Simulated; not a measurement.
**LiC18 (cell with a defect): density, localisation and related maps**

Input file:

```
crystal:
  lattice:
    - [3.6971072155, -2.1345258462, 3.5674262738]
    - [1.0e-10, 4.2690516922, 3.5674262738]
    - [-3.6971072156, -2.1345258461, 3.5674262738]
  atoms:
    - { symbol: C, position: [0.2222222222, 0.2222222222, 0.5555555556] }
    - { symbol: C, position: [0.8888888889, 0.5555555556, 0.5555555556] }
    - { symbol: C, position: [0.5555555556, 0.2222222222, 0.2222222222] }
    - { symbol: C, position: [0.8888888889, 0.2222222222, 0.8888888889] }
    - { symbol: C, position: [0.2222222222, 0.5555555556, 0.2222222222] }
    - { symbol: C, position: [0.5555555556, 0.8888888889, 0.5555555556] }
    - { symbol: C, position: [0.8888888889, 0.8888888889, 0.2222222222] }
    - { symbol: C, position: [0.5555555556, 0.5555555556, 0.8888888889] }
    - { symbol: C, position: [0.2222222222, 0.8888888889, 0.8888888889] }
    - { symbol: C, position: [0.4444444444, 0.1111111111, 0.4444444444] }
    - { symbol: C, position: [0.1111111111, 0.4444444444, 0.4444444444] }
    - { symbol: C, position: [0.7777777778, 0.1111111111, 0.1111111111] }
    - { symbol: C, position: [0.1111111111, 0.1111111111, 0.7777777778] }
    - { symbol: C, position: [0.4444444444, 0.4444444444, 0.1111111111] }
    - { symbol: C, position: [0.7777777778, 0.7777777778, 0.4444444444] }
    - { symbol: C, position: [0.1111111111, 0.7777777778, 0.1111111111] }
    - { symbol: C, position: [0.7777777778, 0.4444444444, 0.7777777778] }
    - { symbol: C, position: [0.4444444444, 0.7777777778, 0.7777777778] }
    - { symbol: Li, position: [0.1666666667, 0.1666666667, 0.1666666667] }
basis:
  ecutwfc: 420
  xc_grid: 2
kpoints:
  mp_grid: { grid: [5, 5, 5], shift: [0.0, 0.0, 0.0] }
hamiltonian:
  xc: pbe
  dispersion: d3bj
scf:
  occupations: { method: gaussian, width: 0.1 }
output:
  forces: true
  stress: false
  eigenvalues: true
  write_density: true
  write_potential: true
  elf: true
  volumetric_format: npy
relax:
  adjacent_minimum: "off"
  f_tol: 0.025
  max_steps: 45
```

Command:

```sh
dft run input.yaml --threads 4 --pin off --max-ram 8192MiB --backend cpu --events-out ev --progress --plain --runs-dir out
```

The fields are those of the relaxed geometry.

Computed without spin polarisation.

Computed with DFT PBE+D3(BJ), scalar-relativistic, plane waves, PAW.

In a PAW calculation such maps are meaningful between the atoms, not at the nuclei.

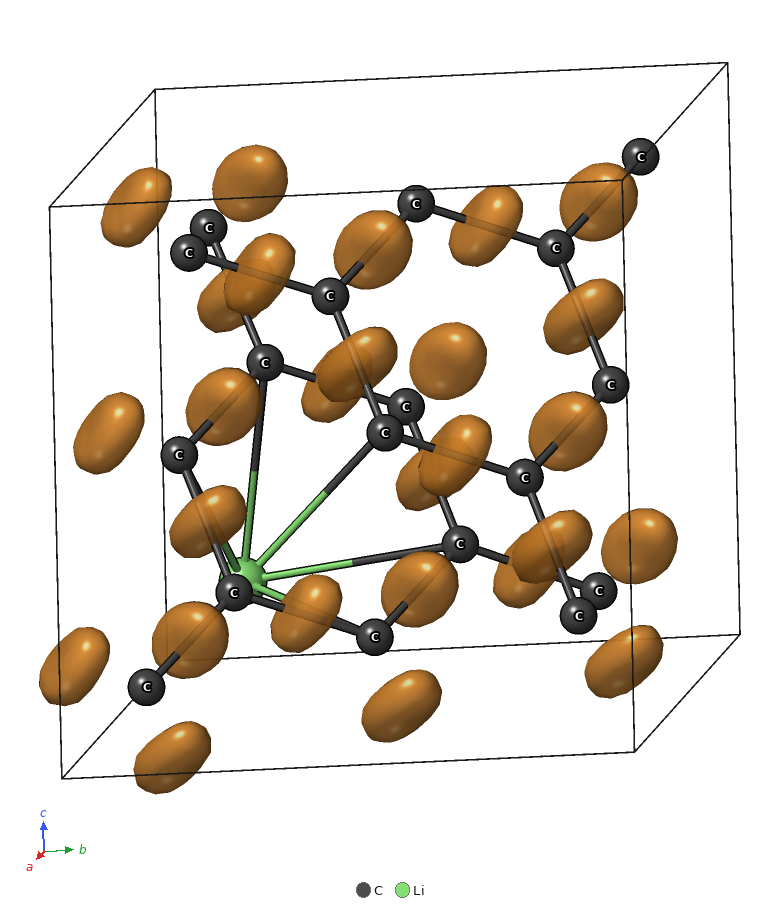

Figure 1. Isosurface of the ELF at 0.85 (orange), seen slightly off an axis. Only the valence region is drawn (cores and ρ < 0.01 e/Å³ removed). Sticks mark near contacts.

Q: Describe the localisation domains.

A: The surface consists of 27 regions between bonded C–C atoms, counted in one cell of 19 atoms. Any copies at cell faces, edges or corners count once. Along the contacts the grid gives the following. C–C (1.42 Å): the ELF peaks at about 0.95 between the atoms. Li–C (2.30 Å): the ELF peaks at about 0.65 in the valence shell of C, 0.7 Å from its nucleus, and is about 0.35 at the midpoint.

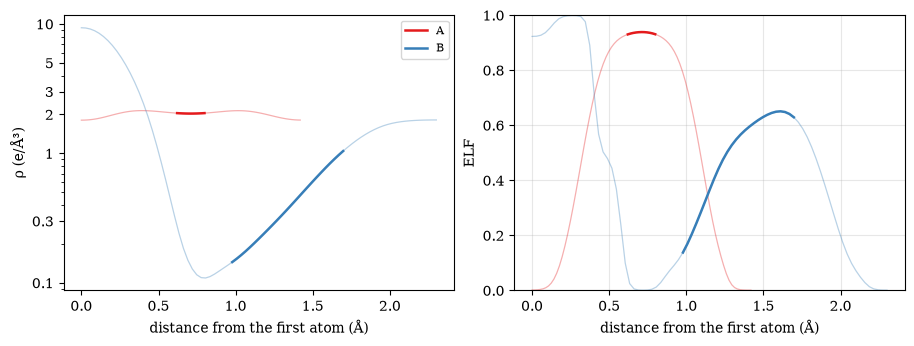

Figure 2. Valence pseudo-density and ELF along straight lines between neighbouring atoms. Thin, pale parts lie inside the atomic spheres.

Q: Which curve belongs to which contact (C–C and Li–C)? The first atom named is at distance zero.

A: Curve A: C–C (1.42 Å): ρ at the midpoint is about 2 e/Å³; the ELF peaks at about 0.95 between the atoms. Curve B: Li–C (2.30 Å): ρ at the midpoint is about 0.22 e/Å³; the ELF peaks at about 0.65 in the valence shell of C, 0.7 Å from its nucleus, and is about 0.35 at the midpoint.

Q: Does the calculation give a band gap?

A: It has no gap at the Fermi level in this calculation.

Run time: the PBE+D3(BJ) relaxation behind this (19 atoms in its input) took 10 s of wall time on 4 threads of Arm Neoverse V2, with a peak memory of 0.61 GiB. The host was shared with other jobs. The program was a development build.
